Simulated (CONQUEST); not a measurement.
# A series of single points on Al3GaN4

System: Al3GaN4 (P-43m, 8 atoms in the cell).
Method: Kohn-Sham DFT of a periodic cell, PBEsol, PseudoDojo NC PBEsol, no spin polarisation (CONQUEST 1.3).

The 7 runs differ only in the geometry, by an even scaling of the cell at fixed fractional positions. The structure derives from a Materials Project entry.

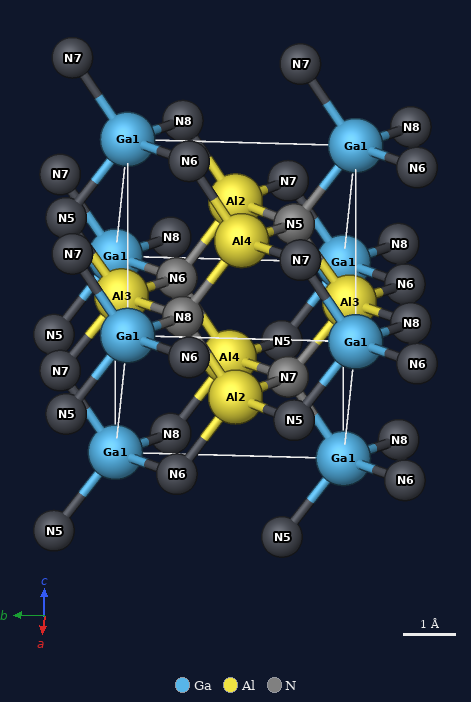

Figure 1. The structure of run 4 (ball-and-stick view of the cell of the calculation, seen at an oblique angle; neighbours outside the cell are drawn fainter; atoms are numbered from 1 in the order of the input).

## Input of run 4
```
IO.Title Al3GaN4
IO.Coordinates coords.dat
IO.FractionalAtomicCoords T
IO.Iprint 2
IO.Iprint_init 1
General.NumberOfSpecies 3
General.PseudopotentialType hamann
AtomMove.TypeOfRun static
AtomMove.FullStress T
Grid.PointsAlongX 48
Grid.PointsAlongY 48
Grid.PointsAlongZ 48
DM.SolutionMethod diagon
Diag.MPMesh T
Diag.GammaCentred T
Diag.MPMeshX 6
Diag.MPMeshY 6
Diag.MPMeshZ 6
Diag.kT 0.00183747
minE.SCTolerance 1e-6
SC.MaxIters 100
IO.AtomChargeOutput T
%block ChemicalSpeciesLabel
1 69.720 Ga
2 26.980 Al
3 14.010 N
%endblock
```

Command:
```bash
OMP_NUM_THREADS=1 Conquest
```

Lattice vectors (Å) and fractional positions of run 4:
```
   4.401439    0.000000    0.000000
   0.000000    4.401439    0.000000
   0.000000    0.000000    4.401439
Ga  0.000000  0.000000  0.000000
Al  0.500000  0.500000  0.000000
Al  0.500000  0.000000  0.500000
Al  0.000000  0.500000  0.500000
N   0.255837  0.255837  0.744163
N   0.744163  0.744163  0.744163
N   0.744163  0.255837  0.255837
N   0.255837  0.744163  0.255837
```

Run 5 has the same physical settings and fractional positions; its lattice vectors (Å) are:
```
   4.430588    0.000000    0.000000
   0.000000    4.430588    0.000000
   0.000000    0.000000    4.430588
```

## Results, with one run withheld

| run | volume per atom (Å³) | free energy per atom, from the lowest run given (meV) | pressure (GPa) | gap on the mesh (eV) |
| --- | --- | --- | --- | --- |
| 1 | 10.019 | 42.31 | 18.41 | 3.34 |
| 2 | 10.232 | 21.77 | 12.78 | 3.33 |
| 3 | 10.445 | 7.76 | 8.01 | 3.31 |
| 4 | 10.658 | 0.00 | 3.73 | 3.30 |
| 5 | 10.872 | ? | ? | ? |
| 6 | 11.085 | 0.58 | −3.70 | 3.27 |
| 7 | 11.298 | 7.92 | −7.12 | 3.14 |

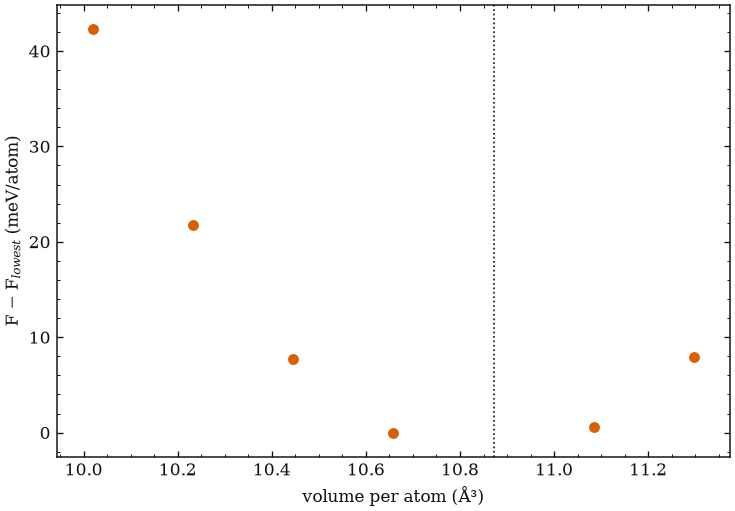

Figure 2. Free energy per atom of the runs given; the dotted line marks run 5.

What should run 5 give?

A cubic polynomial in V^(−2/3) (the Birch–Murnaghan form), fitted to the 6 runs given, misses them by at most 0.06 meV per atom. With x = V^(−2/3) − 0.20714 Å⁻², it reads F = 1.3414 + 2263.3 x + 3.5476e+05 x² − 1.3349e+05 x³ (meV per atom). At run 5 it gives −2.25 meV per atom, and the run itself gives −2.13. The slope of the fit gives a pressure −dF/dV of −0.27 GPa there, and the run prints −0.52 GPa. The two needn't agree exactly: the fit is approximate, and the printed stress carries an error of its own. The fit has its minimum at 10.857 Å³ per atom, where V d²F/dV² gives 194 GPa. Cell shape and fractional positions are held, so this is the stiffness under even scaling; the relaxed bulk modulus wasn't computed. The gap on the mesh goes, without turning, from 3.34 eV in run 1 to 3.14 eV in run 7; run 5 has 3.29 eV. These are gaps of this functional on this mesh, which can miss the band edges; they aren't the measured gap.

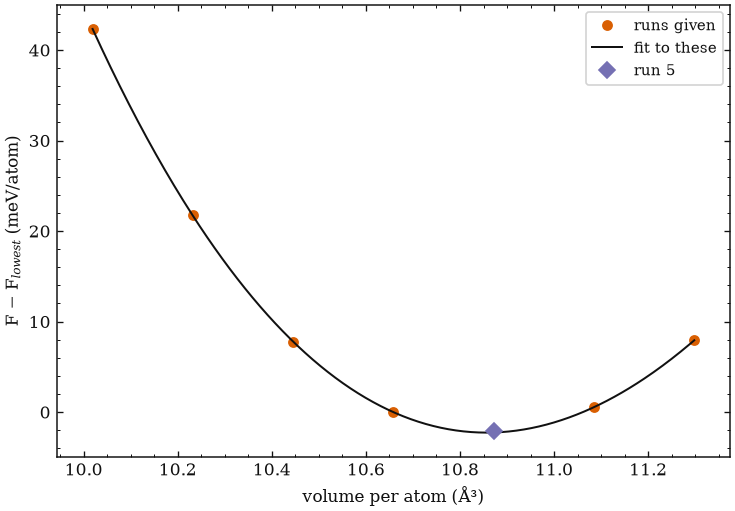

Figure 3. The fit and the withheld run.

## Some lines of the output (run 5)
```
[...]
      Using Fermi-Dirac smearing
          DFT Total Energy                 :      -124.482598051806747 Ha
          DFT Total Energy                 :      -124.884758214705784 Ha
          DFT Total Energy                 :      -124.956790360831945 Ha
          DFT Total Energy                 :      -124.957076188558759 Ha
          DFT Total Energy                 :      -124.957091805135974 Ha
          DFT Total Energy                 :      -124.957093208123879 Ha
          DFT Total Energy                 :      -124.957093227798353 Ha
      |* DFT total energy        =      -124.957093227798353 Ha
    force: Average pressure:     -0.51907539 GPa
```

Notes: Further notes kept with the run: readDiagInfo: matrix size is a prime number 109; readDiagInfo: prime: set block_size_c = block_size_r = 1. With a small basis of atomic orbitals these values can differ much from converged plane-wave results.

Run times: 7 timed runs behind this (PBEsol equation of state) needed 2.9 to 3.2 min of wall time each (median 3.1 min), on one thread of Intel Xeon Platinum 8488C (Sapphire Rapids). The hosts were shared with other jobs, which can slow a run.
